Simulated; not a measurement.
Consider Al24BP24 (cell with a defect).

The calculation's input:

```
crystal:
  lattice:
    - [-3.8876224232, 6.7335595575, -6.3808424256]
    - [7.7752448463, 1.0e-10, -6.3808424256]
    - [-3.8876224231, -6.7335595576, -6.3808424256]
  atoms:
    - { symbol: Al, position: [0.3333177203, 0.1666510537, 0.499984387] }
    - { symbol: Al, position: [0.999984387, 0.3333177203, 0.6666510537] }
    - { symbol: Al, position: [0.6666510537, 0.999984387, 0.3333177203] }
    - { symbol: Al, position: [0.499984387, 0.8333177203, 0.6666510537] }
    - { symbol: Al, position: [0.1666510537, 0.499984387, 0.3333177203] }
    - { symbol: Al, position: [0.8333177203, 0.6666510537, 0.499984387] }
    - { symbol: Al, position: [0.499984387, 0.3333177203, 0.1666510537] }
    - { symbol: Al, position: [0.1666510537, 0.999984387, 0.8333177203], spin: 0.1 }
    - { symbol: Al, position: [0.8333177203, 0.1666510537, 0.999984387], spin: 0.1 }
    - { symbol: Al, position: [0.3333177203, 0.6666510537, 0.999984387] }
    - { symbol: Al, position: [0.999984387, 0.8333177203, 0.1666510537], spin: 0.1 }
    - { symbol: Al, position: [0.6666510537, 0.499984387, 0.8333177203] }
    - { symbol: Al, position: [0.999984387, 0.1666510537, 0.3333177203] }
    - { symbol: Al, position: [0.6666510537, 0.3333177203, 0.499984387] }
    - { symbol: Al, position: [0.3333177203, 0.999984387, 0.1666510537] }
    - { symbol: Al, position: [0.1666510537, 0.8333177203, 0.499984387] }
    - { symbol: Al, position: [0.8333177203, 0.499984387, 0.1666510537] }
    - { symbol: Al, position: [0.499984387, 0.6666510537, 0.3333177203] }
    - { symbol: Al, position: [0.1666510537, 0.3333177203, 0.999984387] }
    - { symbol: Al, position: [0.8333177203, 0.999984387, 0.6666510537] }
    - { symbol: Al, position: [0.499984387, 0.1666510537, 0.8333177203] }
    - { symbol: Al, position: [0.999984387, 0.6666510537, 0.8333177203] }
    - { symbol: Al, position: [0.6666510537, 0.8333177203, 0.999984387] }
    - { symbol: Al, position: [0.3333177203, 0.499984387, 0.6666510537] }
    - { symbol: P, position: [0.2083489463, 0.0416822797, 0.375015613] }
    - { symbol: P, position: [0.875015613, 0.2083489463, 0.5416822797] }
    - { symbol: P, position: [0.5416822797, 0.875015613, 0.2083489463] }
    - { symbol: P, position: [0.375015613, 0.7083489463, 0.5416822797] }
    - { symbol: P, position: [0.0416822797, 0.375015613, 0.2083489463] }
    - { symbol: P, position: [0.7083489463, 0.5416822797, 0.375015613] }
    - { symbol: P, position: [0.375015613, 0.2083489463, 0.0416822797] }
    - { symbol: P, position: [0.0416822797, 0.875015613, 0.7083489463], spin: 0.1 }
    - { symbol: P, position: [0.7083489463, 0.0416822797, 0.875015613], spin: 0.1 }
    - { symbol: P, position: [0.2083489463, 0.5416822797, 0.875015613] }
    - { symbol: P, position: [0.875015613, 0.7083489463, 0.0416822797], spin: 0.1 }
    - { symbol: P, position: [0.5416822797, 0.375015613, 0.7083489463] }
    - { symbol: P, position: [0.875015613, 0.0416822797, 0.2083489463], spin: 0.1 }
    - { symbol: P, position: [0.5416822797, 0.2083489463, 0.375015613] }
    - { symbol: P, position: [0.2083489463, 0.875015613, 0.0416822797], spin: 0.1 }
    - { symbol: P, position: [0.0416822797, 0.7083489463, 0.375015613] }
    - { symbol: P, position: [0.7083489463, 0.375015613, 0.0416822797] }
    - { symbol: P, position: [0.375015613, 0.5416822797, 0.2083489463] }
    - { symbol: P, position: [0.0416822797, 0.2083489463, 0.875015613], spin: 0.1 }
    - { symbol: P, position: [0.7083489463, 0.875015613, 0.5416822797] }
    - { symbol: P, position: [0.375015613, 0.0416822797, 0.7083489463] }
    - { symbol: P, position: [0.875015613, 0.5416822797, 0.7083489463] }
    - { symbol: P, position: [0.5416822797, 0.7083489463, 0.875015613] }
    - { symbol: P, position: [0.2083489463, 0.375015613, 0.5416822797] }
    - { symbol: B, position: [0.9404761905, 0.9404761905, 0.9404761905], spin: 0.1 }
  host:
    lattice:
      - [3.8876224232, 0.0, 0.0]
      - [-1.9438112116, 3.3667797788, 0.0]
      - [0.0, 0.0, 6.3808424256]
    atoms:
      - { symbol: Al, position: [0.3333333333, 0.6666666667, 4.6839e-05] }
      - { symbol: Al, position: [0.6666666667, 0.3333333333, 0.500046839] }
      - { symbol: P, position: [0.3333333333, 0.6666666667, 0.374953161] }
      - { symbol: P, position: [0.6666666667, 0.3333333333, 0.874953161] }
basis:
  ecutwfc: 420
  xc_grid: 2
kpoints:
  mp_grid: { grid: [2, 2, 2], shift: [0.0, 0.0, 0.0] }
hamiltonian:
  xc: pbe
scf:
  occupations: { method: gaussian, width: 0.01 }
output:
  forces: true
  stress: false
  eigenvalues: true
  populations: true
  charged_corrections:
    defect_position: [0.94047619, 0.94047619, 0.94047619]
    epsilon: [[10.2174, 0.0, 0.0], [0.0, 10.2174, 0.0], [0.0, 0.0, 10.9907]]
  write_density: true
  write_potential: true
  elf: true
  volumetric_format: npy
magnetization:
  spin_polarized: true
relax:
  adjacent_minimum: "off"
  f_tol: 0.025
  max_steps: 45
```

Launched as:

```sh
dft run input.yaml --threads 4 --pin off --max-ram 10240MiB --backend cpu --events-out ev --progress --plain --runs-dir out
```

The fields are those of the run's last geometry, not of the input's.

Spin-polarised.

These are results of DFT PBE, scalar-relativistic, plane waves, PAW, not measurements.

What can the converged valence pseudo-density and electron localisation function tell about the bonding?

Al–P (2.39 Å): the density is about 0.5 e/Å³ at the midpoint; the ELF peaks at about 0.95 between the atoms, as expected for a covalent bond.

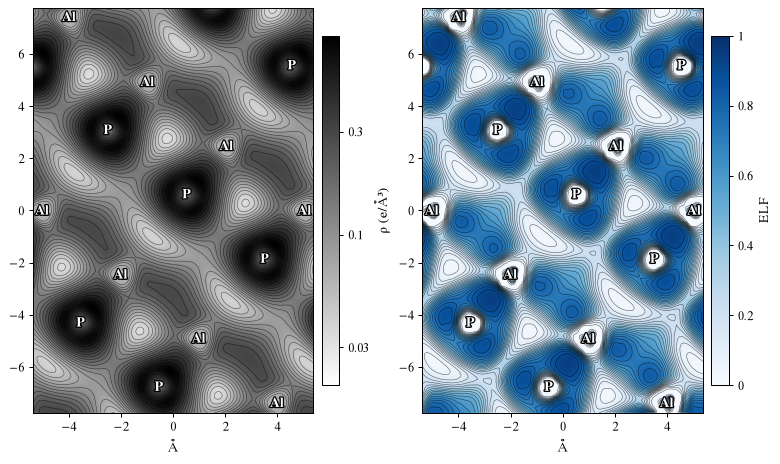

Computed valence pseudo-density and electron localisation function on the (11̄0) plane of the calculation cell, in this order. 

The density is the valence pseudo-density of a PAW calculation; it isn't the true density close to the nuclei.

Run time: the PBE relaxation behind this (49 atoms in its input) needed 4.4 min of wall time on 4 threads of AMD EPYC 7B13 (Zen 3), with a peak memory of 3.6 GiB. The machine was shared, so the time is rough. The program was a development build.
